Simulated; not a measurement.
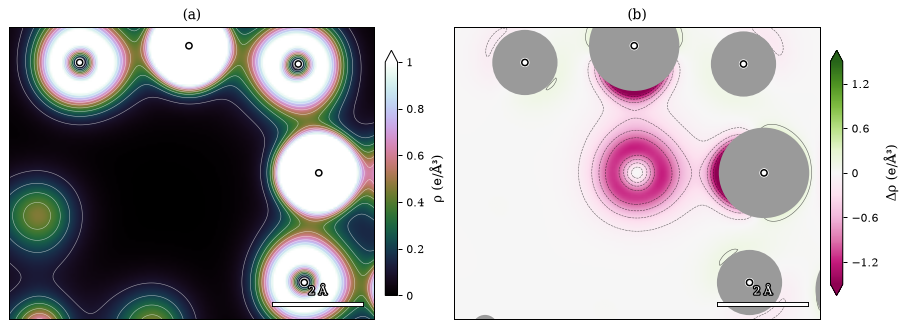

A point defect in ZrS2, in a 54-site supercell (relaxed): (a) valence pseudo-density and (b) its difference from the perfect crystal, on a plane through the defect site (centre) and two of its neighbours; periodic copies of the defect may show near the edges. Circles mark nuclei; grey discs cover the cores in (b).

Host space group P-3m1; k mesh 3×3×1, Gaussian smearing of 0.05 eV; spin-polarised. The host cell comes from a database of computed structures, not from a measurement. The defect started at one place with small seeded moments; other sites and spin states weren't tried.

These are results of DFT PBE, scalar-relativistic, plane waves, PAW, not measurements.

Question: Which defect is it: interstitial Li, a zirconium vacancy or a sulfur vacancy?

Answer: A sulfur vacancy: the site holds no atom, and the density that its bonds or shells gave is missing. Counted by group (filled d shells left out), the cell holds 6 valence electrons fewer than the perfect one, and no moment.

Timing: 3 timed runs behind this (inputs of 53 to 54 atoms) took 22 s to 24 min of wall time each, on 8 threads of Arm Neoverse N1. Launch command: `dft run input.yaml --threads 8 --pin off --max-ram 16384MiB --backend cpu --events-out ev --progress --plain --runs-dir out`. The machines were shared, and the program was a development build.
